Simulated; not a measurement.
# TaS₂: a line through an energy map, part 2 of 2

How does the energy of TaS2 (P6_3/mmc, No. 194; 6 atoms in the cell) vary with volume per atom, at c/a of the conventional cell = 3.716?

DFT PBEsol+D3(BJ), scalar-relativistic, plane waves, PAW. The steps go on from the part before.

**12. Variant: ecutwfc 40.4 Ry, mp_grid.shift [0.5, 0.5, 0.5]**

The input, input.yaml:

```yaml
crystal:
  lattice:
    - [3.2540436676, 0.0, 0.0]
    - [-1.6270218338, 2.8180844812, 0.0]
    - [0.0, 0.0, 12.0907246513]
  atoms:
    - { symbol: Ta, position: [0.0, 0.0, 0.25] }
    - { symbol: Ta, position: [0.0, 0.0, 0.75] }
    - { symbol: S, position: [0.3333333333, 0.6666666667, 0.1113394182] }
    - { symbol: S, position: [0.6666666667, 0.3333333333, 0.6113394182] }
    - { symbol: S, position: [0.3333333333, 0.6666666667, 0.3886605818] }
    - { symbol: S, position: [0.6666666667, 0.3333333333, 0.8886605818] }
basis:
  ecutwfc: "40.4 Ry"
kpoints:
  mp_grid: { grid: [15, 15, 4], shift: [0.5, 0.5, 0.5] }
hamiltonian:
  xc: pbesol
  pseudopotentials: { kind: paw }
  dispersion: d3bj
scf:
  occupations: { method: gaussian, width: 0.15 }
output:
  forces: true
  eigenvalues: true
  stress: true
```

On the command line:

```
$ dft run input.yaml --threads 4 --pin off --max-ram 8192MiB --backend cpu --events-out ev --progress --plain --runs-dir out
```

Log (excerpt; [...] marks lines left out):

```text
Warning: crystal.symmetry: narrowed to the stabiliser of the k-point mesh — unitary ops 24 → 8; excluded 16 operations that carry a point of the 15×15×4 mesh (shift [0.5, 0.5, 0.5]) off the mesh (the run samples exactly the mesh kpoints.mp_grid names, as under crystal.symmetry.detect: [...]
Warning: RAYON_NUM_THREADS=4 ignored (pool sized by the plan → 4); use --threads N
[...]
Pseudopotentials: kind: paw
Pseudopotential: Ta, paw, valence charge 13, recommended cutoff 420 eV (normal), Ta.paw
Pseudopotential: S, paw, valence charge 6, recommended cutoff 420 eV (normal), S.paw
Functional definition: PBEsol
[...]
Crystal: 6 atoms, lattice volume = 110.874 Å³
Basis set: ecut = 549.6700021689576 eV, 3287 PW (Γ), exchange–correlation on 50×50×192 points (8 copies of the dense FFT grid, shifted against one another)
Bands: 31, of which v1, the nominal top of the filled ones, is band 25 counted from 1 (24 counted from 0)
Symmetry: 8 space group operations
k-points: 128 of 900
[...]
SCF iter   1: F=—  HF=-23161.265252 eV  |F-HF|=—  |Δ(HF+E_count)|=         —  Δρ=5.97e-3  dr2=4.65e-2  ethr=1.77e-3  ⟨swp⟩=5.3  Hψ=17561  notcnv=0
[...]
SCF iter   7: F=-23161.264023 eV  HF=-23161.264023 eV  |F-HF|=2.27e-9  |Δ(HF+E_count)|=   1.43e-7  Δρ=1.85e-6  dr2=3.88e-9  ethr=2.00e-10  ⟨swp⟩=9.6  Hψ=16629  notcnv=0
[...]
SCF converged after 7 iterations
Free energy (F): -23161.264023 eV
[...]
E sigma→0 (E₀):  -23161.238071 eV
Entropy (-TS):   -0.051904 eV (-8.651 meV/atom)
Fermi energy:    10.252008 eV
[...]
--- Forces (eV/Å), atoms counted from 1 ---
  atom   1  Ta    -0.00071386     0.00041215     0.00000000
  atom   2  Ta     0.00071386    -0.00041215     0.00000000
  atom   3  S      0.00011832    -0.00006831     1.66915083
  atom   4  S     -0.00011832     0.00006831     1.66915083
  atom   5  S      0.00011832    -0.00006831    -1.66915083
  atom   6  S     -0.00011832     0.00006831    -1.66915083
[...]
--- Stress (GPa, compression-positive) ---
       -5.257064       0.004464       0.000000
        0.004464      -5.251909       0.000000
        0.000000       0.000000     -19.076204
  P = ⅓ Tr σ = -9.8617 GPa (-98.617 kbar)
--- Band table (eV; the first three rows and the last of 128) ---
[...]
```

Wall time 16 s (4 threads of Arm Neoverse N1, shared host); peak memory 0.77 GiB.

```
    run     ending  energy change  pressure (GPa)  gap (eV)  force (eV/Å)  cycles   time
step 11  converged              0            -9.8      0.00          1.66       7  7.5 s
variant  converged  -0.6 meV/atom            -9.9      0.00          1.67       7   16 s
```

Changing the cutoff and k-point mesh moves the energy by -0.6 meV/atom. More than one kind of setting changed, and this run alone doesn't tell their shares apart. Cost: 16 s against 7.5 s.

**13. Point (18.893 Å³, 3.716)**

The input, input.yaml:

```yaml
crystal:
  lattice:
    - [3.2781654066, 0.0, 0.0]
    - [-1.6390827033, 2.83897452, 0.0]
    - [0.0, 0.0, 12.1803513849]
  atoms:
    - { symbol: Ta, position: [0.0, 0.0, 0.25] }
    - { symbol: Ta, position: [0.0, 0.0, 0.75] }
    - { symbol: S, position: [0.3333333333, 0.6666666667, 0.1113394182] }
    - { symbol: S, position: [0.6666666667, 0.3333333333, 0.6113394182] }
    - { symbol: S, position: [0.3333333333, 0.6666666667, 0.3886605818] }
    - { symbol: S, position: [0.6666666667, 0.3333333333, 0.8886605818] }
basis:
  ecutwfc: 420
kpoints:
  mp_grid: { grid: [15, 15, 4] }
hamiltonian:
  xc: pbesol
  pseudopotentials: { kind: paw }
  dispersion: d3bj
scf:
  occupations: { method: gaussian, width: 0.15 }
output:
  forces: true
  stress: true
  eigenvalues: true
```

On the command line:

```
$ dft run input.yaml --threads 4 --pin off --max-ram 8192MiB --backend cpu --events-out ev --progress --plain --runs-dir out
```

Log (excerpt; [...] marks lines left out):

```text
[...]
SCF converged after 7 iterations
Free energy (F): -23161.088543 eV
[...]
E sigma→0 (E₀):  -23161.060864 eV
Entropy (-TS):   -0.055357 eV (-9.226 meV/atom)
Fermi energy:    9.915723 eV
[...]
--- Forces (eV/Å), atoms counted from 1 ---
  atom   1  Ta     0.00000000    -0.00000000     0.00000000
  atom   2  Ta    -0.00000000     0.00000000     0.00000000
  atom   3  S     -0.00000000    -0.00000000     1.92268387
  atom   4  S      0.00000000     0.00000000     1.92268387
  atom   5  S      0.00000000    -0.00000000    -1.92268387
  atom   6  S     -0.00000000     0.00000000    -1.92268387
[...]
--- Stress (GPa, compression-positive) ---
       -7.751949       0.000000       0.000000
        0.000000      -7.751949       0.000000
        0.000000       0.000000     -21.278892
  P = ⅓ Tr σ = -12.2609 GPa (-122.609 kbar)
--- Band table (eV; the first three rows and the last of 81) ---
[...]
```

It took 7.3 s on 4 threads of Arm Neoverse N1, shared host; peak memory 0.55 GiB.

On the map this point reads 106 meV/atom.

**14. Variant: xc_grid 1, lower_state_search off**

Changes to input.yaml since step 13:

```diff
@@ -14,2 +14,3 @@
   ecutwfc: 420
+  xc_grid: 1
 kpoints:
@@ -22,5 +23,6 @@
   occupations: { method: gaussian, width: 0.15 }
+  lower_state_search: "off"
 output:
   forces: true
+  eigenvalues: true
   stress: true
-  eigenvalues: true
```

On the command line:

```
$ dft run input.yaml --threads 4 --pin off --max-ram 8192MiB --backend cpu --events-out ev --progress --plain --runs-dir out
```

Log (excerpt; [...] marks lines left out):

```text
Warning: RAYON_NUM_THREADS=4 ignored (pool sized by the plan → 4); use --threads N
[...]
Pseudopotentials: kind: paw
Pseudopotential: Ta, paw, valence charge 13, recommended cutoff 420 eV (normal), Ta.paw
Pseudopotential: S, paw, valence charge 6, recommended cutoff 420 eV (normal), S.paw
Functional definition: PBEsol
[...]
Crystal: 6 atoms, lattice volume = 113.358 Å³
Basis set: ecut = 420 eV, 2249 PW (Γ)
Bands: 31, of which v1, the nominal top of the filled ones, is band 25 counted from 1 (24 counted from 0)
Symmetry: 24 space group operations
Space group: P63/mmc (ITA 194), of the structure as read, at distance tolerance 4.8e-5 Å
k-points: 81 of 900
[...]
SCF iter   1: F=—  HF=-23161.090053 eV  |F-HF|=—  |Δ(HF+E_count)|=         —  Δρ=5.93e-3  dr2=4.95e-2  ethr=1.77e-3  ⟨swp⟩=5.1  Hψ=10980  notcnv=0
[...]
SCF iter   7: F=-23161.088607 eV  HF=-23161.088607 eV  |F-HF|=2.10e-9  |Δ(HF+E_count)|=   1.32e-7  Δρ=1.81e-6  dr2=4.12e-9  ethr=2.00e-10  ⟨swp⟩=9.0  Hψ=10230  notcnv=0
[...]
SCF converged after 7 iterations
Free energy (F): -23161.088607 eV
[...]
E sigma→0 (E₀):  -23161.060928 eV
Entropy (-TS):   -0.055357 eV (-9.226 meV/atom)
Fermi energy:    9.915724 eV
[...]
--- Forces (eV/Å), atoms counted from 1 ---
  atom   1  Ta     0.00000000    -0.00000000     0.00000000
  atom   2  Ta     0.00000000     0.00000000     0.00000000
  atom   3  S     -0.00000000    -0.00000000     1.92263647
  atom   4  S      0.00000000     0.00000000     1.92263647
  atom   5  S     -0.00000000    -0.00000000    -1.92263647
  atom   6  S      0.00000000     0.00000000    -1.92263647
[...]
--- Stress (GPa, compression-positive) ---
       -7.752194       0.000000       0.000000
        0.000000      -7.752194       0.000000
        0.000000       0.000000     -21.277777
  P = ⅓ Tr σ = -12.2607 GPa (-122.607 kbar)
--- Band table (eV; the first three rows and the last of 81) ---
[...]
```

Wall time 7.3 s (4 threads of Arm Neoverse N1, shared host); peak memory 0.53 GiB.

```
    run     ending  energy change  pressure (GPa)  gap (eV)  force (eV/Å)  cycles   time
step 13  converged              0           -12.3      0.00          1.92       7  7.3 s
variant  converged   0.0 meV/atom           -12.3      0.00          1.92       7  7.3 s
```

Changing the numerical grids and search for lower states hardly moves the energy: 0.0 meV/atom.

**15. The run at (19.307 Å³, 3.716)**

Changes to input.yaml since step 13:

```diff
@@ -2,5 +2,5 @@
   lattice:
-    - [3.2781654066, 0.0, 0.0]
-    - [-1.6390827033, 2.83897452, 0.0]
-    - [0.0, 0.0, 12.1803513849]
+    - [3.3019372856, 0.0, 0.0]
+    - [-1.6509686428, 2.859561571, 0.0]
+    - [0.0, 0.0, 12.2686781783]
   atoms:
@@ -26 +26,5 @@
   eigenvalues: true
+  write_density: true
+  write_potential: true
+  elf: true
+  volumetric_format: npy
```

On the command line:

```
$ dft run input.yaml --threads 4 --pin off --max-ram 8192MiB --backend cpu --events-out ev --progress --plain --runs-dir out
```

Log (excerpt; [...] marks lines left out):

```text
Warning: RAYON_NUM_THREADS=4 ignored (pool sized by the plan → 4); use --threads N
[...]
Pseudopotentials: kind: paw
Pseudopotential: Ta, paw, valence charge 13, recommended cutoff 420 eV (normal), Ta.paw
Pseudopotential: S, paw, valence charge 6, recommended cutoff 420 eV (normal), S.paw
Functional definition: PBEsol
[...]
Crystal: 6 atoms, lattice volume = 115.842 Å³
Basis set: ecut = 420 eV, 2321 PW (Γ), exchange–correlation on 48×48×180 points (8 copies of the dense FFT grid, shifted against one another)
Bands: 31, of which v1, the nominal top of the filled ones, is band 25 counted from 1 (24 counted from 0)
Symmetry: 24 space group operations
Space group: P63/mmc (ITA 194), of the structure as read, at distance tolerance 4.9e-5 Å
k-points: 81 of 900
[...]
SCF iter   1: F=—  HF=-23160.883695 eV  |F-HF|=—  |Δ(HF+E_count)|=         —  Δρ=6.01e-3  dr2=5.58e-2  ethr=1.77e-3  ⟨swp⟩=5.1  Hψ=10941  notcnv=0
[...]
SCF iter   7: F=-23160.881587 eV  HF=-23160.881587 eV  |F-HF|=2.10e-9  |Δ(HF+E_count)|=   1.41e-7  Δρ=1.86e-6  dr2=4.43e-9  ethr=2.00e-10  ⟨swp⟩=13.8  Hψ=17920  notcnv=0
[...]
SCF converged after 7 iterations
Free energy (F): -23160.881587 eV
[...]
E sigma→0 (E₀):  -23160.853336 eV
Entropy (-TS):   -0.056500 eV (-9.417 meV/atom)
Fermi energy:    9.598811 eV
[...]
--- Forces (eV/Å), atoms counted from 1 ---
  atom   1  Ta     0.00000000    -0.00000000     0.00000000
  atom   2  Ta     0.00000000     0.00000000     0.00000000
  atom   3  S      0.00000000    -0.00000000     2.16039889
  atom   4  S      0.00000000     0.00000000     2.16039889
  atom   5  S     -0.00000000    -0.00000000    -2.16039889
  atom   6  S     -0.00000000     0.00000000    -2.16039889
[...]
--- Stress (GPa, compression-positive) ---
       -9.919517       0.000000       0.000000
       -0.000000      -9.919517       0.000000
        0.000000       0.000000     -23.335038
  P = ⅓ Tr σ = -14.3914 GPa (-143.914 kbar)
--- Band table (eV; the first three rows and the last of 81) ---
[...]
```

It took 10 s on 4 threads of Arm Neoverse N1, shared host; peak memory 0.56 GiB.

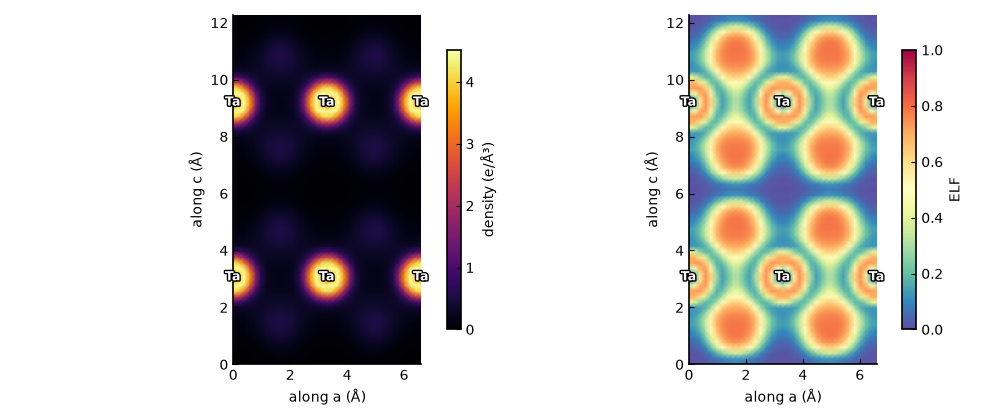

Density (left) and ELF (right) in a lattice plane of the grid's cell (edges 3.30 and 12.27 Å, at 0.000 of the third edge), which holds Ta. Only atoms in the plane are labelled. Both are smooth fields of the valence electrons: close to the nuclei they are not physical.

Outside the cores ELF peaks at 0.93 beside S, off the lines to its neighbours, 0.8 Å from S; 0.87 in the shell around S, 0.8 Å from S.

Energy on the map's scale: 141 meV/atom.

**16. The line in numbers**

The summary covers parts 1 to 2.

| volume per atom (Å³) | step | energy (meV/atom) | slope (meV/atom per Å³) | pressure (GPa) | largest force on an atom (eV/Å) |
| --- | --- | --- | --- | --- | --- |
| 15.169 | 3 | 178 | −158 | 25.3 | 1.56 |
| 15.583 | 4 | 121 | −117 | 18.7 | 1.02 |
| 15.997 | 5 | 81 | −81 | 13.0 | 0.52 |
| 16.411 | 6 | 54 | −49 | 7.9 | 0.07 |
| 16.824 | 7 | 39 | −22 | 3.5 | 0.34 |
| 17.238 | 8 | 35 | 3 | −0.5 | 0.72 |
| 17.652 | 9 | 41 | 25 | −4.0 | 1.06 |
| 18.065 | 10 | 56 | 44 | −7.1 | 1.38 |
| 18.479 | 11 | 78 | 61 | −9.8 | 1.66 |
| 18.893 | 13 | 106 | 77 | −12.3 | 1.92 |
| 19.307 | 15 | 141 | 90 | −14.4 | 2.16 |

Energies count from the relaxed crystal. Slopes come from the forces (and the stress, where the cell changes), not from differences of energies.

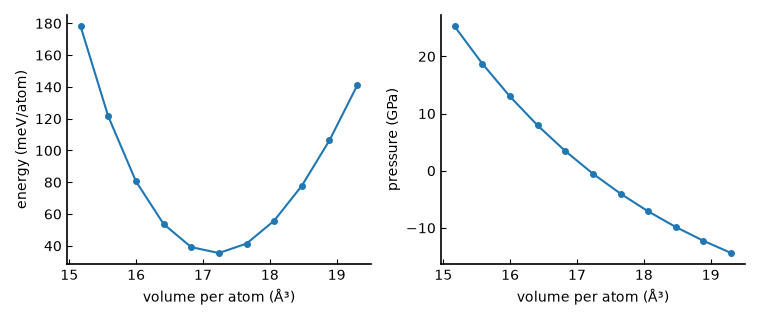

Energy and pressure along the line.

```
                                                                               run        outcome
step 12, run with ecutwfc 40.4 Ry, mp_grid.shift [0.5, 0.5, 0.5] (against step 11)  -0.6 meV/atom
             step 14, run with xc_grid 1, lower_state_search off (against step 13)   0.0 meV/atom
```

**Reading.** The lowest point of the line is at 17.238 Å³, 35 meV/atom from the zero. A fit to energies and slopes at the lowest point and its two neighbours puts the minimum at 17.1821 Å³, with a curvature of about 57 meV/atom per (Å³)². V·d²E/dV² there is about 160 GPa, a bulk modulus under this line's constraint. The highest point computed, at 15.169 Å³, lies 143 meV/atom above the lowest. This is one cut through a surface in two coordinates; the map's lowest point lies off it. With the other coordinates free, the energies away from the reference would be the same or lower. The runs treat Ta without spin-orbit coupling.
